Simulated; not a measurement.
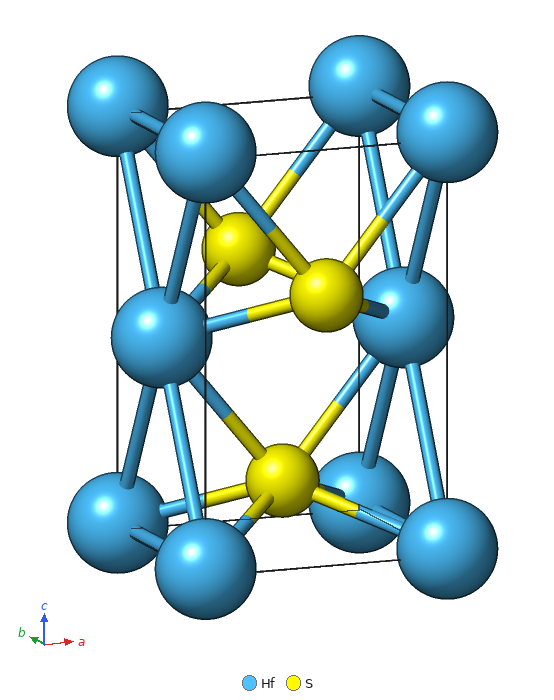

The image is a ball-and-stick drawing of a crystal, viewed slightly off an axis. The lines enclose the conventional unit cell; boundary atoms appear with their images.

HfS, space group Amm2 (No. 38), a = 3.44 Å, b = 3.14 Å, c = 5.64 Å, α = 90.00°, β = 90.00°, γ = 90.00°.

Run with an electronic-structure code, DFT PBE, scalar-relativistic, plane waves, PAW and these settings: cutoff 420 eV, k-points about 0.15 Å⁻¹ apart, Gaussian smearing of 0.1 eV, no spin polarisation.

**Predict the gap.**

No gap: in this calculation bands cross the Fermi level.

**Under what pressure is the structure?**

The computed pressure is 26.7 GPa (compressed: it would expand). The stress isn't hydrostatic: its largest component is 39.6 GPa in size.

Source of the structure: a structure listed in the Materials Project. The cell was then strained or its atoms displaced on purpose. It went into a calculation with the program.

At this level of theory the cell isn't at rest (compressed, at 27 GPa and forces up to 2.2 eV/Å), so its distances can differ from those at equilibrium, the more so the softer the solid.

The PBE single point behind this (2 atoms in its input) took 45 s of wall time on one thread (processor not recorded). The program was a development build.
